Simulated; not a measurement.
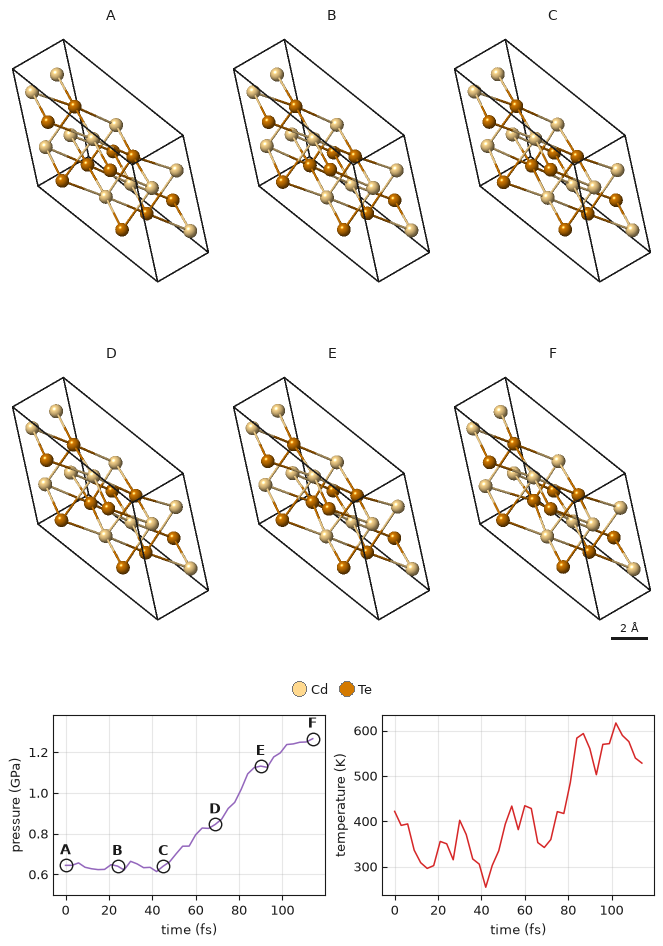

First-principles dynamics of a 16-atom cell of CdTe, 114 fs long. It starts from the last geometry of an earlier run, with fresh velocities. Frames (A at 0 fs, B at 24 fs, C at 45 fs, D at 69 fs, E at 90 fs, F at 114 fs) and the history of the run. The picture is a ball-and-stick view of the simulation cell, seen slightly off an axis. Bonds to atoms that aren't drawn are left out.

These are results of DFT PBE, scalar-relativistic, plane waves, PAW, not measurements. Set-up: plane-wave cutoff 420 eV; k-point mesh 4 × 4 × 4; Fermi-Dirac smearing 0.05 eV; Langevin thermostat (NVT); set temperature 450 K; time step 3 fs; friction 0.02 per fs.

> Describe the run.

The mean temperature in the second half is 493 K (standard deviation 90 K). The potential energy still changes at the end, so equilibrium isn't shown. The potential energy in the second half lies on average 15.1 meV per atom above the first frame. The mean pressure there is 1.0 GPa. Root-mean-square distances from the starting positions over the second half, with the common drift of all atoms taken out: Te 0.19 Å, Cd 0.12 Å. The run lasts only 114 fs, too short to tell vibration from diffusion.

The PBE dynamics run behind this (16 atoms in its input) took 11 min of wall time on 4 threads of AMD EPYC 9R45 (Zen 5), with a peak memory of 4 GiB. Command: `dft run input.yaml --threads 4 --pin off --max-ram 9216MiB --backend cpu --events-out ev --progress --plain --runs-dir out`. The host was shared with other jobs. The program was a development build.
